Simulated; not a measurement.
Take the following structure.

```cif
data_structure
_symmetry_space_group_name_H-M 'P 1'
_symmetry_Int_Tables_number 1
_cell_length_a 5.1834
_cell_length_b 5.1834
_cell_length_c 4.8095
_cell_angle_alpha 90.000
_cell_angle_beta 90.000
_cell_angle_gamma 120.000
_cell_volume 111.91
loop_
_atom_site_label
_atom_site_type_symbol
_atom_site_fract_x
_atom_site_fract_y
_atom_site_fract_z
_atom_site_occupancy
Ti1 Ti 0.33090 0.00000 0.26039 1
Ti2 Ti 0.00000 0.33090 0.26039 1
Ti3 Ti 0.66910 0.66910 0.26039 1
Ti4 Ti 0.00000 0.66910 0.73961 1
Ti5 Ti 0.66910 0.00000 0.73961 1
Ti6 Ti 0.33090 0.33090 0.73961 1
O1 O 0.00000 0.00000 0.00000 1
```

> What crystal do these data define?

The solid is Ti6O. Space group P-31m (No. 162), lattice primitive hexagonal. Counting shared atoms by their share gives 6 Ti, 1 O, or 7 atoms.

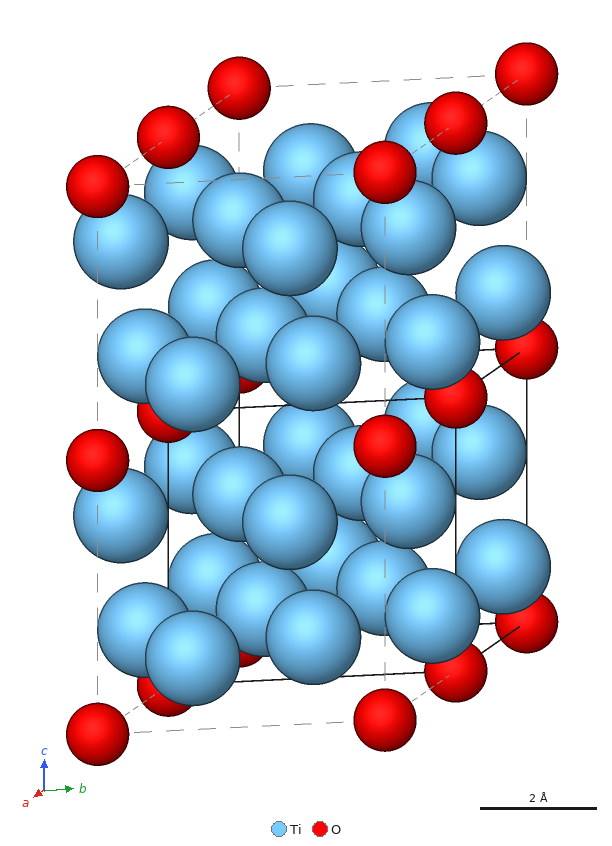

A spheres-only rendering, viewed slightly off an axis. The picture spans 2×1×2 cells, one conventional unit cell being drawn with solid lines. Colours: titanium blue, oxygen red.

The initial geometry was a structure as deposited in the Crystallography Open Database. Earlier steps of the study may have refined or changed the cell and positions. An electronic-structure calculation with the program was run on it.

The PBE+U single point behind this (14 atoms in its input) needed 61 s (wall time) on 2 threads of Arm Neoverse V1, with a peak memory of 1.6 GiB. Command: `dft run input.yaml --threads 2 --pin off --max-ram 5120MiB --backend cpu --events-out ev --progress --plain --runs-dir out`. The host was shared, so the time is rough. The program was a development build.
